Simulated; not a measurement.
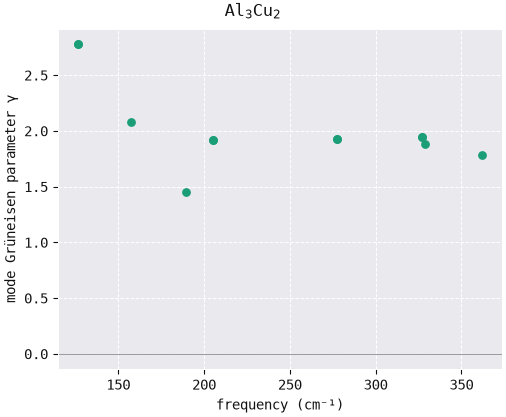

The plot gives the computed mode Grüneisen parameters against frequency for Al₃Cu₂, space group P-3m1 (No. 164).

Structure:
```xyz
5
Lattice="4.0581 0.0000 0.0000 -2.0291 3.5144 0.0000 0.0000 0.0000 4.9352" Properties=species:S:1:pos:R:3 pbc="T T T"
Al    0.0000    0.0000    0.0000
Al    0.0000    2.3429    1.7327
Al    2.0291    1.1715    3.2026
Cu    0.0000    2.3429    4.1556
Cu    2.0291    1.1715    0.7797
```

Computed with an electronic-structure code: mode Grüneisen parameters, minus d ln(frequency) over d ln(volume), from cells at 0.98 and 1.02 times the rest volume with shape and atoms relaxed, modes matched by rank; plane waves with PAW datasets, Γ-centred k mesh. Level: LDA, no spin polarisation.

- wave cutoff: 420 eV
- k mesh: 12×12×8
- occupations: Fermi–Dirac
- smearing width: 0.15 eV
- phonon method: linear response
- q mesh: 1×1×1

What range do the mode Grüneisen parameters cover, and does any mode soften under pressure?

They run from 1.45 to 2.78; none is negative, so every mode shown stiffens under compression.

Caveats: metal sensitive to the k mesh.

The computed values:

```tsv
at	frequency (cm⁻¹)	γ
(0 0 0)	126.5	2.78
(0 0 0)	126.5	2.78
(0 0 0)	157.2	2.08
(0 0 0)	189.2	1.45
(0 0 0)	205.2	1.92
(0 0 0)	205.2	1.92
(0 0 0)	277.3	1.93
(0 0 0)	277.3	1.93
(0 0 0)	327.2	1.95
(0 0 0)	327.2	1.95
(0 0 0)	328.8	1.88
(0 0 0)	361.9	1.78
```

Wall time of the runs: LDA fixed-volume relaxation (2 runs, 5 atoms), 9.9 to 10 s each on 2 threads; LDA cell relaxation (5 atoms), 67 s on one thread; LDA phonon run (3 runs), 73 s to 5 min each on 2 threads. They ran on various AMD EPYC and Arm Neoverse processors. This isn't a like-for-like benchmark. The hosts were shared, so the times are rough. The program was a development build.
